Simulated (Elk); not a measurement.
# SmPd3: single-point calculation (part 2 of 2)

The same run, continued: SmPd3 (Pm-3m, 4 atoms in the cell); DFT, LDA (Perdew-Wang), all-electron APW+lo, Dirac cores, scalar-relativistic bands, spin-polarised (Elk 11.2.3 (patched build)); R·Gmax 7.5, 6×6×6 k-mesh, collinear spins. The structure derives from an entry of the Crystallography Open Database. It belongs to a series of runs on one base structure; here: magnetic structure factors without spin-orbit coupling, Elk.

Geometry of the input (Å; fractional positions):
```
4.1010  0.0000  0.0000
0.0000  4.1010  0.0000
0.0000  0.0000  4.1010
Sm 0.0000  0.0000  0.0000
Pd 0.0000  0.5000  0.5000
Pd 0.5000  0.0000  0.5000
Pd 0.5000  0.5000  0.0000
```

## INFO.OUT, continued
```
Charges :
 core                        :    130.0000000
 valence                     :    70.00000000
 interstitial                :    7.744758433
 muffin-tins (core leakage)
  species : 1 (Sm)
   atom 1                    :    60.52106220     (  0.9157007794E-04)
  species : 2 (Pd)
   atom 1                    :    43.91139312     ( -0.2310823692E-05)
   atom 2                    :    43.91139312     ( -0.2310823692E-05)
   atom 3                    :    43.91139312     ( -0.2310823692E-05)
 total in muffin-tins        :    192.2552416
 total calculated charge     :    199.9991472
 total charge                :    200.0000000
 error                       :   0.8528327252E-03

Moments :
 interstitial                :   0.1227868301
 muffin-tins
  species : 1 (Sm)
   atom 1                    :    5.259045085
  species : 2 (Pd)
   atom 1                    :  -0.1308056991
   atom 2                    :  -0.1308056991
   atom 3                    :  -0.1308056991
 total in muffin-tins        :    4.866627988
 total moment                :    4.989414818

RMS change in Kohn-Sham potential (target) :   0.5892247670     (  0.1000000000E-05)
Absolute change in total energy (target)   :   0.3458540502     (  0.1000000000E-04)

[... loops left out ...]

┌──────────────────┐
│ Loop number : 32 │
└──────────────────┘

Energies :
 Fermi                       :     0.32324786286113
 sum of occupied eigenvalues :     -15452.717851253
 electron kinetic            :      27095.771081042
 core electron kinetic       :      26416.778790891
 Coulomb                     :     -52002.718471102
 Coulomb potential           :     -41689.528187660
 nuclear-nuclear             :     -2985.9954948570
 electron-nuclear            :     -56428.378221824
 Hartree                     :      7411.6552455788
 Madelung                    :     -31157.954377272
 xc potential                :     -858.60307656247
 xc effective B-field        :    -0.35766817681858
 external B-field            :      0.0000000000000
 exchange                    :     -628.47564320850
 correlation                 :     -19.210461468902
 electron entropic           :    -0.16077390791815E-02
 total energy                :     -25554.635102476
 (external B-field energy excluded from total)

Charges :
 core                        :    130.0000000
 valence                     :    70.00000000
 interstitial                :    6.037680255
 muffin-tins (core leakage)
  species : 1 (Sm)
   atom 1                    :    59.89921762     (  0.7835984448E-04)
  species : 2 (Pd)
   atom 1                    :    44.68770071     ( -0.2312265654E-05)
   atom 2                    :    44.68770071     ( -0.2312265654E-05)
   atom 3                    :    44.68770071     ( -0.2312265654E-05)
 total in muffin-tins        :    193.9623197
 total calculated charge     :    199.9992773
 total charge                :    200.0000000
 error                       :   0.7226881911E-03

Moments :
 interstitial                :   0.1475749819
 muffin-tins
  species : 1 (Sm)
   atom 1                    :    5.332758218
  species : 2 (Pd)
   atom 1                    :  -0.6591485263E-01
   atom 2                    :  -0.6591485263E-01
   atom 3                    :  -0.6591485263E-01
 total in muffin-tins        :    5.135013660
 total moment                :    5.282588642

RMS change in Kohn-Sham potential (target) :   0.1111171608E-06 (  0.1000000000E-05)
Absolute change in total energy (target)   :   0.2934684744E-05 (  0.1000000000E-04)

Convergence targets achieved

┌──────────────────┐
│ Loop number : 33 │
└──────────────────┘

Energies :
 Fermi                       :     0.32324787895674
 sum of occupied eigenvalues :     -15452.717849881
 electron kinetic            :      27095.771079126
 core electron kinetic       :      26416.778792056
 Coulomb                     :     -52002.718467886
 Coulomb potential           :     -41689.528192884
 nuclear-nuclear             :     -2985.9954948570
 electron-nuclear            :     -56428.378210198
 Hartree                     :      7411.6552371692
 Madelung                    :     -31157.954371444
 xc potential                :     -858.60306795377
 xc effective B-field        :    -0.35766821224320
 external B-field            :      0.0000000000000
 exchange                    :     -628.47564301763
 correlation                 :     -19.210461458225
 electron entropic           :    -0.16077382586317E-02
 total energy                :     -25554.635100974
 (external B-field energy excluded from total)

Charges :
 core                        :    130.0000000
 valence                     :    70.00000000
 interstitial                :    6.037680304
 muffin-tins (core leakage)
  species : 1 (Sm)
   atom 1                    :    59.89921742     (  0.7835984655E-04)
  species : 2 (Pd)
   atom 1                    :    44.68770076     ( -0.2312265291E-05)
   atom 2                    :    44.68770076     ( -0.2312265291E-05)
   atom 3                    :    44.68770076     ( -0.2312265291E-05)
 total in muffin-tins        :    193.9623197
 total calculated charge     :    199.9992773
 total charge                :    200.0000000
 error                       :   0.7226882068E-03

Moments :
 interstitial                :   0.1475769965
 muffin-tins
  species : 1 (Sm)
   atom 1                    :    5.332758858
  species : 2 (Pd)
   atom 1                    :  -0.6591546516E-01
   atom 2                    :  -0.6591546516E-01
   atom 3                    :  -0.6591546516E-01
 total in muffin-tins        :    5.135012463
 total moment                :    5.282589459

┌──────────────────────────────┐
│ Self-consistent loop stopped │
└──────────────────────────────┘

Wrote STATE.OUT
```

## File EVALCORE.OUT
```
Species :    1 (Sm), atom :    1
 n =  1, l =  0, k =  1 :   -1711.648938
 n =  2, l =  0, k =  1 :   -279.2300215
 n =  2, l =  1, k =  1 :   -264.7426620
 n =  2, l =  1, k =  2 :   -242.6149870
 n =  3, l =  0, k =  1 :   -60.81970287
 n =  3, l =  1, k =  1 :   -54.57403442
 n =  3, l =  1, k =  2 :   -50.09594322
 n =  3, l =  2, k =  2 :   -39.22739667
 n =  3, l =  2, k =  3 :   -38.25395422
 n =  4, l =  0, k =  1 :   -11.70443482
 n =  4, l =  1, k =  1 :   -9.309534672
 n =  4, l =  1, k =  2 :   -8.317855168
 n =  4, l =  2, k =  2 :   -4.369028216
 n =  4, l =  2, k =  3 :   -4.191445943

Species :    2 (Pd), atom :    1
 n =  1, l =  0, k =  1 :   -886.1143831
 n =  2, l =  0, k =  1 :   -129.0665983
 n =  2, l =  1, k =  1 :   -119.7661482
 n =  2, l =  1, k =  2 :   -113.9171307
 n =  3, l =  0, k =  1 :   -22.94756993
 n =  3, l =  1, k =  1 :   -19.27288297
 n =  3, l =  1, k =  2 :   -18.25296633
 n =  3, l =  2, k =  2 :   -11.72116015
 n =  3, l =  2, k =  3 :   -11.51753446

Species :    2 (Pd), atom :    2
 n =  1, l =  0, k =  1 :   -886.1143831
 n =  2, l =  0, k =  1 :   -129.0665983
 n =  2, l =  1, k =  1 :   -119.7661482
 n =  2, l =  1, k =  2 :   -113.9171307
 n =  3, l =  0, k =  1 :   -22.94756993
 n =  3, l =  1, k =  1 :   -19.27288297
 n =  3, l =  1, k =  2 :   -18.25296633
 n =  3, l =  2, k =  2 :   -11.72116015
 n =  3, l =  2, k =  3 :   -11.51753446

Species :    2 (Pd), atom :    3
 n =  1, l =  0, k =  1 :   -886.1143831
 n =  2, l =  0, k =  1 :   -129.0665983
 n =  2, l =  1, k =  1 :   -119.7661482
 n =  2, l =  1, k =  2 :   -113.9171307
 n =  3, l =  0, k =  1 :   -22.94756993
 n =  3, l =  1, k =  1 :   -19.27288297
 n =  3, l =  1, k =  2 :   -18.25296633
 n =  3, l =  2, k =  2 :   -11.72116015
 n =  3, l =  2, k =  3 :   -11.51753446
```

## File LINENGY.OUT
```
Species : 1 (Sm), atom : 1
 APW functions :
  l = 0, energy derivative = 0 :   0.1500000000
  l = 1, energy derivative = 0 :   0.1500000000
  l = 2, energy derivative = 0 :   0.1500000000
  l = 3, energy derivative = 0 :   0.1500000000
  l = 4, energy derivative = 0 :   0.1500000000
  l = 5, energy derivative = 0 :   0.1500000000
  l = 6, energy derivative = 0 :   0.1500000000
  l = 7, energy derivative = 0 :   0.1500000000
  l = 8, energy derivative = 0 :   0.1500000000
  l = 9, energy derivative = 0 :   0.1500000000
 local-orbital functions :
  l.o. = 1, l = 0, energy derivative = 0 :   0.1500000000
  l.o. = 1, l = 0, energy derivative = 1 :   0.1500000000
  l.o. = 2, l = 1, energy derivative = 0 :   0.1500000000
  l.o. = 2, l = 1, energy derivative = 1 :   0.1500000000
  l.o. = 3, l = 2, energy derivative = 0 :   0.1500000000
  l.o. = 3, l = 2, energy derivative = 1 :   0.1500000000
  l.o. = 4, l = 3, energy derivative = 0 :   0.1500000000
  l.o. = 4, l = 3, energy derivative = 1 :   0.1500000000
  l.o. = 5, l = 3, energy derivative = 0 :   0.1500000000
  l.o. = 5, l = 3, energy derivative = 0 :   0.3867297921
  l.o. = 6, l = 0, energy derivative = 0 :   0.1500000000
  l.o. = 6, l = 0, energy derivative = 0 :   -1.071894975
  l.o. = 7, l = 1, energy derivative = 0 :   0.1500000000
  l.o. = 7, l = 1, energy derivative = 0 :  -0.2980456052
  l.o. = 8, l = 3, energy derivative = 0 :   0.1500000000
  l.o. = 8, l = 3, energy derivative = 1 :   0.1500000000
  l.o. = 8, l = 3, energy derivative = 2 :   0.1500000000

Species : 2 (Pd), atom : 1
 APW functions :
  l = 0, energy derivative = 0 :   0.1500000000
  l = 1, energy derivative = 0 :   0.1500000000
  l = 2, energy derivative = 0 :   0.1500000000
  l = 3, energy derivative = 0 :   0.1500000000
  l = 4, energy derivative = 0 :   0.1500000000
  l = 5, energy derivative = 0 :   0.1500000000
  l = 6, energy derivative = 0 :   0.1500000000
  l = 7, energy derivative = 0 :   0.1500000000
  l = 8, energy derivative = 0 :   0.1500000000
  l = 9, energy derivative = 0 :   0.1500000000
 local-orbital functions :
  l.o. = 1, l = 0, energy derivative = 0 :   0.1500000000
  l.o. = 1, l = 0, energy derivative = 1 :   0.1500000000
  l.o. = 2, l = 1, energy derivative = 0 :   0.1500000000
  l.o. = 2, l = 1, energy derivative = 1 :   0.1500000000
  l.o. = 3, l = 2, energy derivative = 0 :   0.1500000000
  l.o. = 3, l = 2, energy derivative = 1 :   0.1500000000
  l.o. = 4, l = 0, energy derivative = 0 :   0.1500000000
  l.o. = 4, l = 0, energy derivative = 0 :   -2.755095502
  l.o. = 5, l = 1, energy derivative = 0 :   0.1500000000
  l.o. = 5, l = 1, energy derivative = 0 :   -1.498048000
  l.o. = 6, l = 2, energy derivative = 0 :   0.1500000000
  l.o. = 6, l = 2, energy derivative = 0 :   0.2954561040

Species : 2 (Pd), atom : 2
 APW functions :
  l = 0, energy derivative = 0 :   0.1500000000
  l = 1, energy derivative = 0 :   0.1500000000
  l = 2, energy derivative = 0 :   0.1500000000
  l = 3, energy derivative = 0 :   0.1500000000
  l = 4, energy derivative = 0 :   0.1500000000
  l = 5, energy derivative = 0 :   0.1500000000
  l = 6, energy derivative = 0 :   0.1500000000
  l = 7, energy derivative = 0 :   0.1500000000
  l = 8, energy derivative = 0 :   0.1500000000
  l = 9, energy derivative = 0 :   0.1500000000
 local-orbital functions :
  l.o. = 1, l = 0, energy derivative = 0 :   0.1500000000
  l.o. = 1, l = 0, energy derivative = 1 :   0.1500000000
  l.o. = 2, l = 1, energy derivative = 0 :   0.1500000000
  l.o. = 2, l = 1, energy derivative = 1 :   0.1500000000
  l.o. = 3, l = 2, energy derivative = 0 :   0.1500000000
  l.o. = 3, l = 2, energy derivative = 1 :   0.1500000000
  l.o. = 4, l = 0, energy derivative = 0 :   0.1500000000
  l.o. = 4, l = 0, energy derivative = 0 :   -2.755095502
  l.o. = 5, l = 1, energy derivative = 0 :   0.1500000000
  l.o. = 5, l = 1, energy derivative = 0 :   -1.498048000
  l.o. = 6, l = 2, energy derivative = 0 :   0.1500000000
  l.o. = 6, l = 2, energy derivative = 0 :   0.2954561040

Species : 2 (Pd), atom : 3
 APW functions :
  l = 0, energy derivative = 0 :   0.1500000000
  l = 1, energy derivative = 0 :   0.1500000000
  l = 2, energy derivative = 0 :   0.1500000000
  l = 3, energy derivative = 0 :   0.1500000000
  l = 4, energy derivative = 0 :   0.1500000000
  l = 5, energy derivative = 0 :   0.1500000000
  l = 6, energy derivative = 0 :   0.1500000000
  l = 7, energy derivative = 0 :   0.1500000000
  l = 8, energy derivative = 0 :   0.1500000000
  l = 9, energy derivative = 0 :   0.1500000000
 local-orbital functions :
  l.o. = 1, l = 0, energy derivative = 0 :   0.1500000000
  l.o. = 1, l = 0, energy derivative = 1 :   0.1500000000
  l.o. = 2, l = 1, energy derivative = 0 :   0.1500000000
  l.o. = 2, l = 1, energy derivative = 1 :   0.1500000000
  l.o. = 3, l = 2, energy derivative = 0 :   0.1500000000
  l.o. = 3, l = 2, energy derivative = 1 :   0.1500000000
  l.o. = 4, l = 0, energy derivative = 0 :   0.1500000000
  l.o. = 4, l = 0, energy derivative = 0 :   -2.755095502
  l.o. = 5, l = 1, energy derivative = 0 :   0.1500000000
  l.o. = 5, l = 1, energy derivative = 0 :   -1.498048000
  l.o. = 6, l = 2, energy derivative = 0 :   0.1500000000
  l.o. = 6, l = 2, energy derivative = 0 :   0.2954561040
```

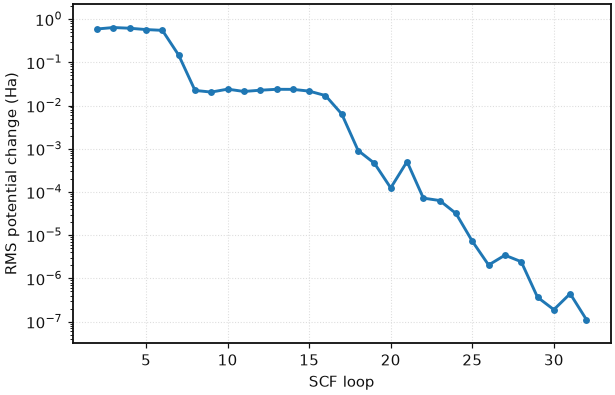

*Convergence of the self-consistent field: RMS potential change against the SCF loop.*

The residual falls unevenly and jumps up by a factor of two or more 2 times on the way down.

The Elk run behind this (4 atoms in its input) took 2.1 min on 2 threads of Arm Neoverse V1. The command was `OMP_NUM_THREADS=2 elk`. The host was shared with other jobs, which can slow a run.
